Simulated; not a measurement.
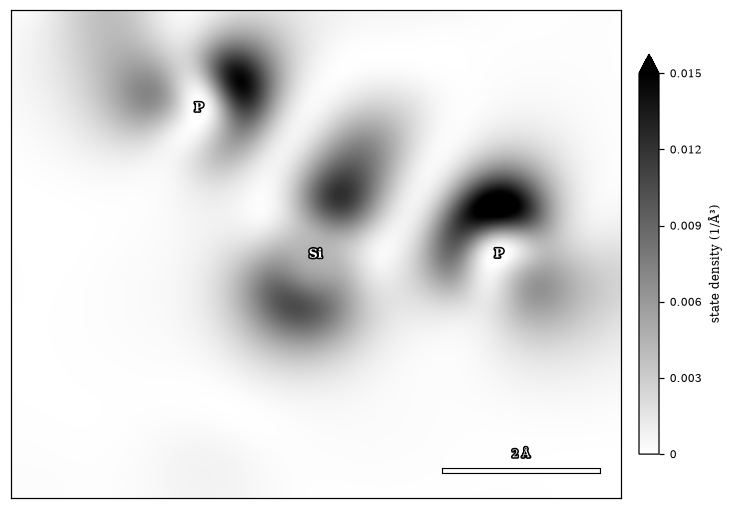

The picture shows: Interstitial Si in InGaP2 (64-site supercell, relaxed). Density of the Kohn–Sham states between −0.25 and +0.25 eV from the Fermi level, scaled to one electron: a map on a plane through the defect site (centre) and two of its neighbours; periodic copies of the defect may show near the edges.

Host space group R3m; k mesh 2×1×1, Gaussian smearing of 0.05 eV; spin-polarised. The Si atom has relaxed 0.9 Å away from where it was put; distances are from its end position. The host cell comes from a database of computed structures, not from a measurement. Periodic copies of the defect are only 8.1 Å apart, so its states may overlap. The defect started at one place with small seeded moments; other sites and spin states weren't tried.

Computed with DFT PBE, scalar-relativistic, plane waves, PAW.

In a PAW calculation such maps are meaningful between the atoms, not at the nuclei.

Question: Is this a localised defect state, and where does it sit?

Answer: The summed density of these states is partly localised: about 40 % of it stands above the even share that like atoms far from the site hold, and about 45 % lies on the eleven atoms within 3.4 Å of the site, out of 65. The largest shares are on the Si atom at the site (15 %) and two P atoms 2.4 Å from the site (15 % together).
- Shares are sums over atomic cells sized by the Bader volumes.
- The cell has no gap at its Fermi level, and in so small a cell a shallow state also piles up near the site, so this doesn't show a bound level.
- Projected on a minimal set of atomic orbitals, a measure other than the cells, its character is P 3p (25 %), Si 3p (20 %) and Ga 4s (20 %).
- The window holds 3.0 one-electron states a cell.
- The perfect supercell's gap on this k mesh is 0.6 eV (semilocal functionals narrow gaps, and a coarse mesh can miss the band edges).

Run times: 3.2 min (state densities), 17 s (perfect supercell) and 2.9 min (neutral defect), on 8 threads of Arm Neoverse V1, with other jobs on the host.
